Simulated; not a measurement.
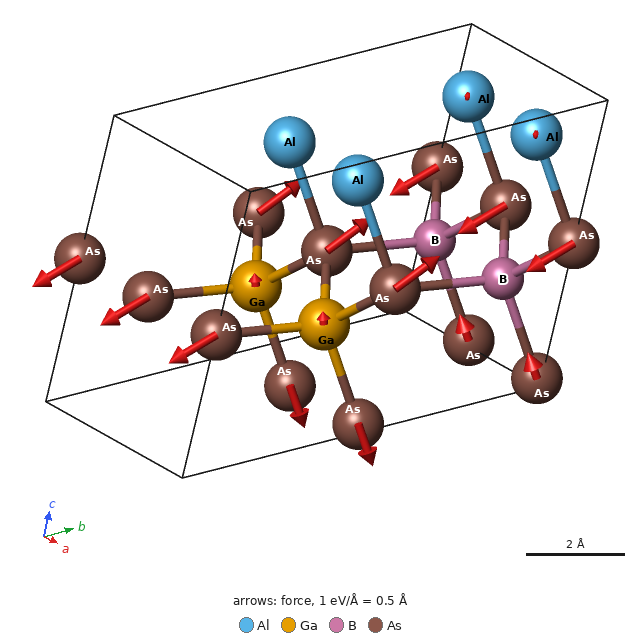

Starting geometry of solid Al2GaBAs4 (set up in Pm) with the computed forces as red arrows. A ball-and-stick model of the reduced cell (origin shifted), seen slightly off an axis. Lengths and directions refer to the drawn axes.

Case: 2 of 4 Ga sites taken by B, cell and atoms relaxed.

All numbers below come from DFT PBE, scalar-relativistic, plane waves, PAW. Set-up: plane-wave cutoff 420 eV; k-point mesh 6 × 6 × 6; occupations gaussian; smearing width 0.01 eV; no spin polarisation; cell and atoms relaxed; force threshold 0.015 eV/Å; at most 60 steps.

**What follows when this structure is relaxed?**

It isn't relaxed: the largest force vector, on As atoms, is 2.35 eV/Å. The atoms end up moving mostly along the starting forces (cosine between the two patterns 0.97). The energy falls by 78.1 meV per atom in 4 accepted moves (5 points after the start). Largest force component: 2.3 eV/Å at the start, 0.012 eV/Å at the end. Pressure: 1.36 GPa at the start and 0.00 GPa at the end. At 1 point the geometry stayed and the basis and grid were re-selected for the new cell (energy shift of less than 0.05 meV per atom at most each time). The largest moves relative to the cell, 0.21 Å, are those of As atoms. By element the largest moves are As 0.21 Å, B 0.02 Å, Ga 0.02 Å, Al 0.02 Å. The drawn cell changes as follows: a 7.773 → 7.772 Å (0.0 %), b 7.773 → 7.812 Å (+0.5 %), c 7.843 → 7.827 Å (−0.2 %), α 60.3° → 59.9°, γ 60.0° → 60.2°; the volume changes by +0.1 %. Near-neighbour distances that change, for instance: As–B 2.365 → 2.158 Å, As–Ga 2.365 → 2.526 Å, As–Ga 2.283 → 2.406 Å, As–B 2.283 → 2.161 Å. Bond angles that change, for instance: As–Al–As 112.2° → 104.7°, As–Al–As 112.2° → 119.4°, Al–As–B 108.4° → 115.1°. The space group stays Pm (No. 6).

Run time: a run of the PBE cell relaxation behind this (16 atoms in its input) took 15 min on 2 threads of Intel Xeon Platinum 8259CL (Skylake/Cascade Lake), with a peak memory of 1.9 GiB. Command: `dft run input.yaml --threads 2 --pin off --max-ram 5120MiB --backend cpu --events-out ev --progress --plain --runs-dir out`. The host was shared with other jobs. The program was a development build.
